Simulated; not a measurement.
A series of calculations on InBi

**1. Relaxation**

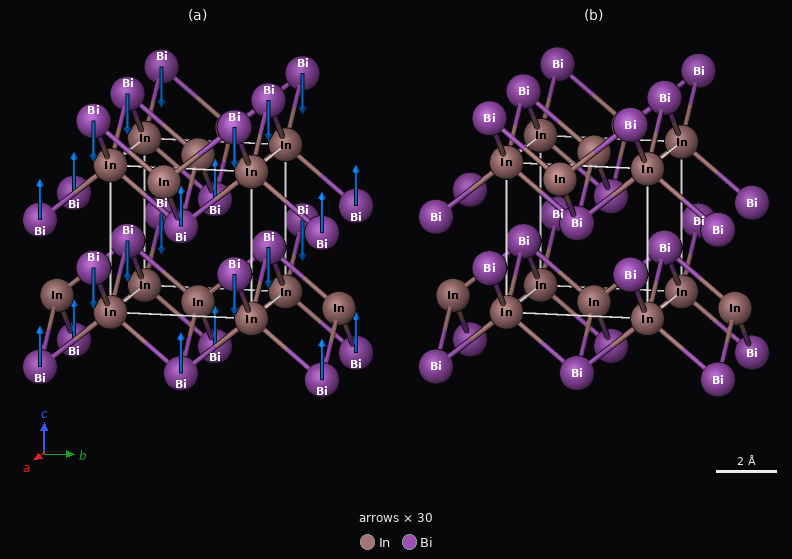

The structure of solid InBi (set up in P4/nmm) before (left) and after (right) a relaxation, at one scale. The blue arrows give the displacements (the part carried along by the change of the cell is left out), 30 times their true length.

A ball-and-stick model of the cell of the calculation, seen slightly off an axis.

Case: biaxial strain in the a-b plane of -1.5 %; c and atoms relaxed.

Method: DFT PBE, scalar-relativistic, plane waves, PAW.

Input file:
```yaml
crystal:
  lattice:
    - [4.9057194419, 0.0, 0.0]
    - [0.0, 4.9057194419, 0.0]
    - [0.0, 0.0, 5.0655666442]
  atoms:
    - { symbol: In, position: [0.5, 0.5, 0.0] }
    - { symbol: In, position: [0.0, 0.0, 0.0] }
    - { symbol: Bi, position: [0.5, 0.0, 0.3939099212] }
    - { symbol: Bi, position: [0.0, 0.5, 0.6060900788] }
basis:
  ecutwfc: 420
kpoints:
  mp_grid: { grid: [10, 10, 10] }
hamiltonian:
  xc: pbe
scf:
  occupations: { method: gaussian, width: 0.1 }
output:
  forces: true
  stress: true
  eigenvalues: true
relax:
  adjacent_minimum: "off"
  f_tol: 0.008
  max_steps: 40
  cell: { stress_tol: 0.015, fix: [a, b, gamma] }
```

Command:
```bash
dft run input.yaml --threads 1 --pin off --max-ram 2560MiB --backend cpu --events-out ev --progress --plain --runs-dir out
```

Describe what moved and what it gained.

Over 3 accepted moves (4 points after the start) the energy falls by 5.2 meV per cell of the calculation. The largest force component goes from 0.039 to 0.0032 eV/Å. Pressure: 0.88 GPa at the start and 0.42 GPa at the end. The SCF was repeated once at an unchanged geometry on a basis and grid sized afresh for the cell, which shifted the energy by 0.5 meV per cell of the calculation at most. The largest moves relative to the cell, 0.049 Å, are those of Bi3 and Bi4. Bi3 goes along −c. In stays in place. The drawn cell changes as follows: a = b unchanged at 4.906 Å, c 5.066 → 5.162 Å (+1.9 %); the volume changes by +1.9 %. Some distances before and after: In1–Bi3 3.162 → 3.155 Å. The space group stays P4/nmm (No. 129). Cost: 2.7 min on 1 thread of AMD EPYC 7R43 64-Core Processor (Zen 3), with other jobs on the host, peak memory 0.72 GiB.

**2. Relaxation**

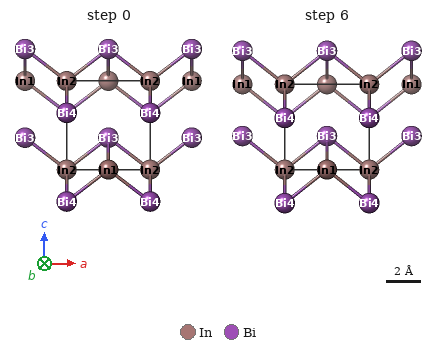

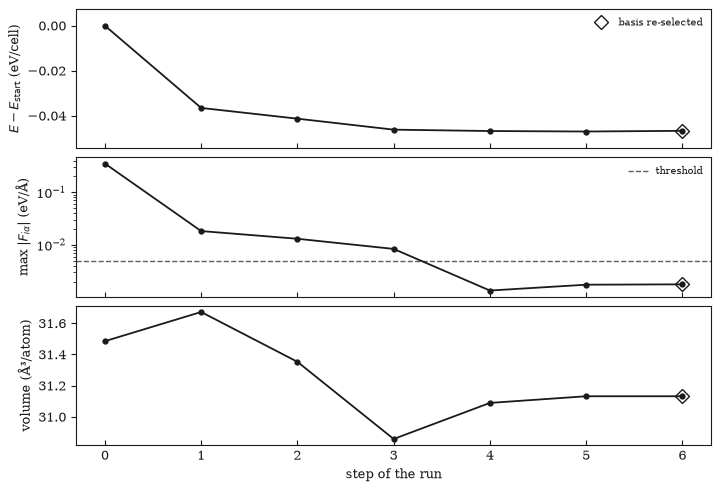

First and last geometry of a relaxation of solid InBi (set up in P4/nmm), with the history of the run. Style: ball-and-stick. Shown: the cell of the calculation, along the b axis.

Method: DFT PBE, scalar-relativistic, plane waves, PAW. Set-up: plane-wave cutoff 420 eV; k-point mesh 8 × 8 × 8; occupations gaussian; smearing width 0.1 eV; no spin polarisation; cell and atoms relaxed; force threshold 0.005 eV/Å; at most 80 steps.

Did the run converge, and what did it change?

It converged. The energy falls by 46.7 meV per cell of the calculation in 5 accepted moves (6 points after the start). The largest force component goes from 0.35 to 0.0018 eV/Å. Pressure: 1.01 GPa at the start and 0.00 GPa at the end. The SCF was repeated once at an unchanged geometry on a basis and grid sized afresh for the cell, which shifted the energy by 0.3 meV per cell of the calculation at most. The largest moves relative to the cell, 0.17 Å, are those of Bi3 and Bi4. Bi4 goes along −c. In stays in place. The volume changes by −1.1 %, with a = b 4.911 → 4.980 Å (+1.4 %), c 5.222 → 5.020 Å (−3.9 %). Among the contacts that change: In1–Bi3 3.093 → 3.180 Å. Among the angles between lasting bonds that change: Bi3–In1–Bi3 105.1° → 103.1°, In1–Bi3–In1 105.1° → 103.1°. The space group stays P4/nmm (No. 129). The run took 120 s on 1 thread of AMD EPYC 7R43 64-Core Processor (Zen 3), with other jobs on the host, peak memory 0.61 GiB.

**3. A change**

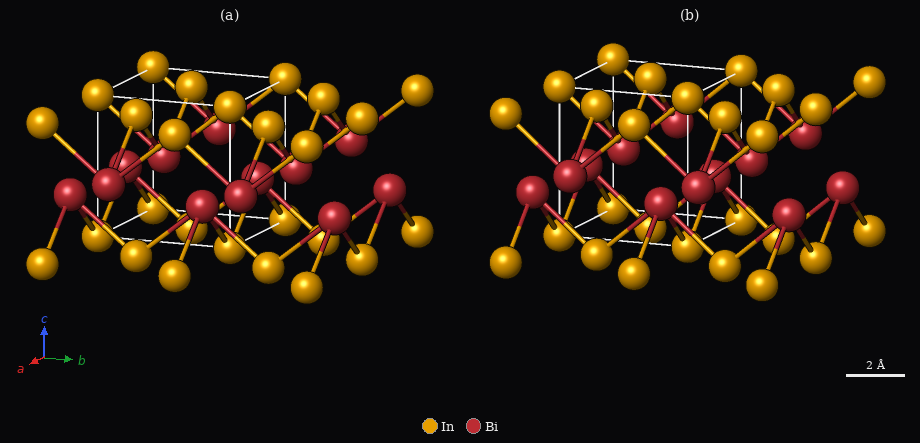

Left: a crystal of InBi (set up in P4/nmm). Right: the same structure after one change, at the same scale. A ball-and-stick model of the cell of the calculation, repeated 2 × 2 × 1 with one cell outlined, seen slightly off an axis.

Theory: DFT PBE, scalar-relativistic, plane waves, PAW. Settings: plane-wave cutoff 420 eV; k-point mesh 10 × 10 × 10; occupations gaussian; smearing width 0.1 eV; no spin polarisation.

> What was changed?

Biaxial strain in the a–b plane, −3.0 %, is applied. The c axis and the atoms are relaxed.

> And its effect?

The volume changes by −0.8 %, with a = b 4.980 → 4.831 Å (−3.0 %), c 5.020 → 5.295 Å (+5.5 %). The largest moves relative to the cell, 0.066 Å, are those of Bi atoms. In stays in place. Some distances before and after: Bi–In 3.180 → 3.149 Å. The space group stays P4/nmm (No. 129). The energy rises by 7.2 meV per atom. Pressure: −0.1 GPa before, 0.9 GPa after. The principal stresses (compression positive) are 0.0 GPa along c and 1.3 GPa across it.

**4. Series**

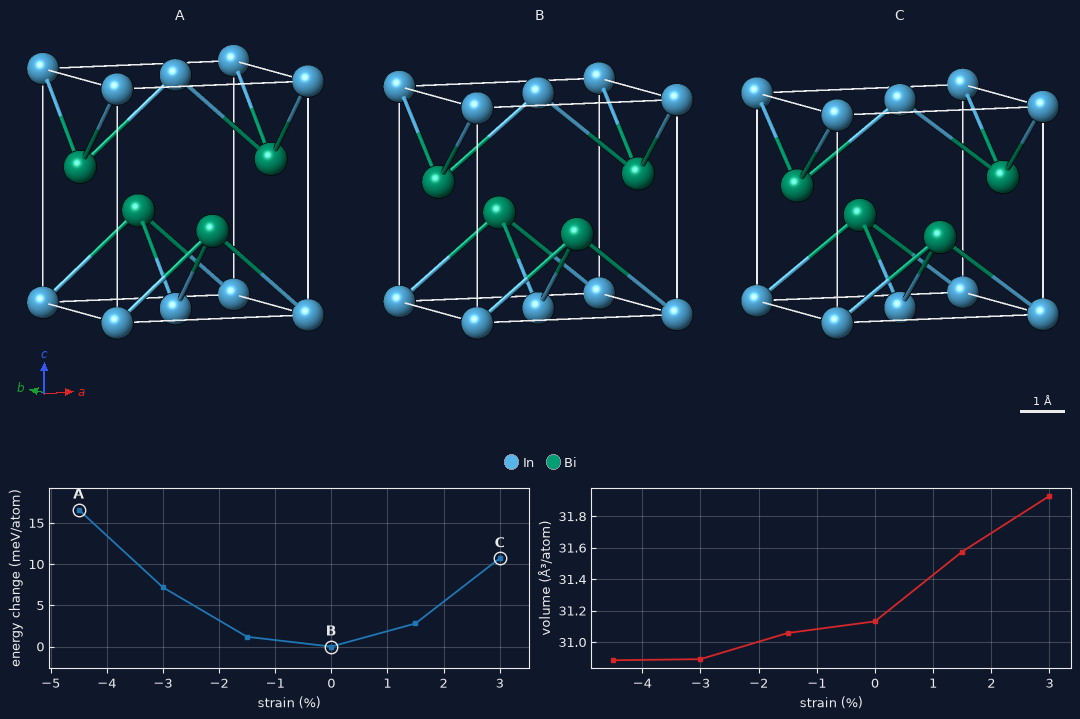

Members of a series of calculations on crystalline InBi (set up in P4/nmm), marked on the first curve. Style: ball-and-stick. Shown: the cell of the calculation, from a free direction.

Computed with DFT PBE, scalar-relativistic, plane waves, PAW. Settings: plane-wave cutoff 420 eV; k-point mesh 10 × 10 × 10; occupations gaussian; smearing width 0.1 eV; no spin polarisation.

**Describe the series.**

Biaxial strain in the a–b plane, c and atoms relaxed. A (strain −4.5 %): energy change 16.6 meV/atom, volume 30.89 Å³ per atom. B (strain 0.0 %): energy change 0.0 meV/atom, volume 31.13 Å³ per atom. C (strain 3.0 %): energy change 10.7 meV/atom, volume 31.93 Å³ per atom. The rest compares A with C. Cell: a = b 4.756 → 5.130 Å (+7.9 %), c 5.461 → 4.853 Å (−11.1 %). Volume +3.4 %. Among the bonded contacts that change: Bi–In 3.144 → 3.194 Å.
